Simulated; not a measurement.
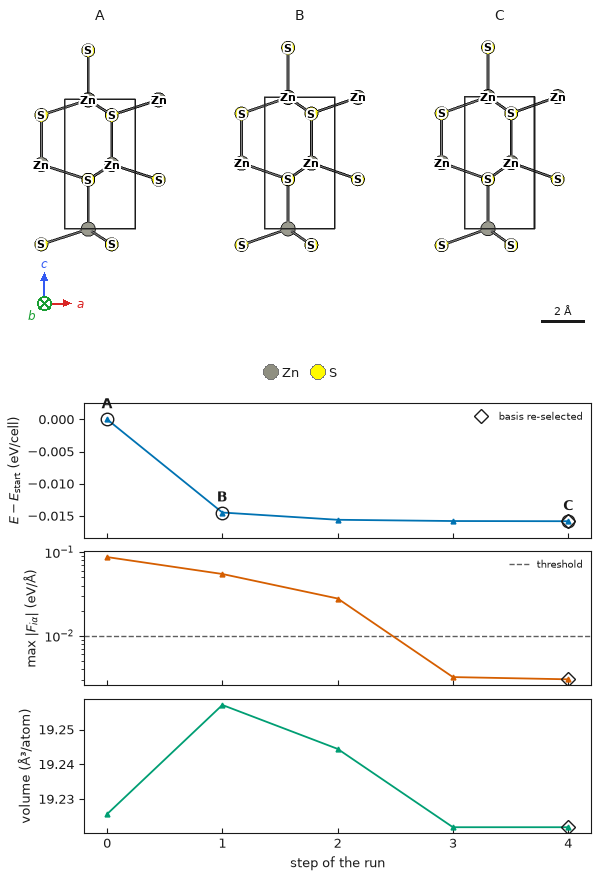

Frames of a relaxation of solid ZnS (a generated structure, set up in P6_3mc), marked on the history of the run. The picture is a ball-and-stick view of the cell of the calculation, seen along the b axis.

Case: Mg → Zn on all its sites, cell and atoms relaxed.

Computed with DFT PBEsol, scalar-relativistic, plane waves, PAW. (plane-wave cutoff 420 eV; k-point mesh 12 × 12 × 6; occupations gaussian; smearing width 0.02 eV; no spin polarisation; cell and atoms relaxed; force threshold 0.01 eV/Å; at most 60 steps)

What happens along the run?

Answer. The largest moves relative to the cell, 0.026 Å, are those of Zn and S atoms. Largest moves by element: S 0.026 Å, Zn 0.026 Å. The drawn cell changes at constant volume: a = b 3.821 → 3.782 Å (−1.0 %), c 6.084 → 6.207 Å (+2.0 %). Near-neighbour distances that change, for instance: S–Zn 2.327 → 2.322 Å. The space group stays P6_3mc (No. 186). Over 3 accepted moves (4 points after the start) the energy falls by 15.8 meV per cell of the calculation. Largest force component: 0.088 eV/Å at the start, 0.003 eV/Å at the end. Pressure: 0.04 GPa at the start and 0.01 GPa at the end. The SCF was repeated once at an unchanged geometry on a basis and grid sized afresh for the cell, which shifted the energy by less than 0.05 meV per cell of the calculation at most. Cost: 76 s on 1 thread of Arm Neoverse V1, on a shared host, peak memory 0.39 GiB. Energy changes below include the shifts from bases selected anew. From step 0 to 1: Zn and S atoms move most (0.02 Å), volume +0.2 %, energy −14.5 meV per cell of the calculation. From step 1 to 4: volume −0.2 %, energy −1.3 meV per cell of the calculation.

```tsv
step	E − E(0), meV/atom	largest force component, eV/Å	pressure, GPa	volume, Å³/atom	note
0	0.00	0.0876	0.04	19.226	
1	-3.62	0.0549	-0.11	19.257	
2	-3.90	0.0280	-0.07	19.244	
3	-3.95	0.0032	0.01	19.222	
4	-3.96	0.0030	0.01	19.222	same geometry, new basis
```
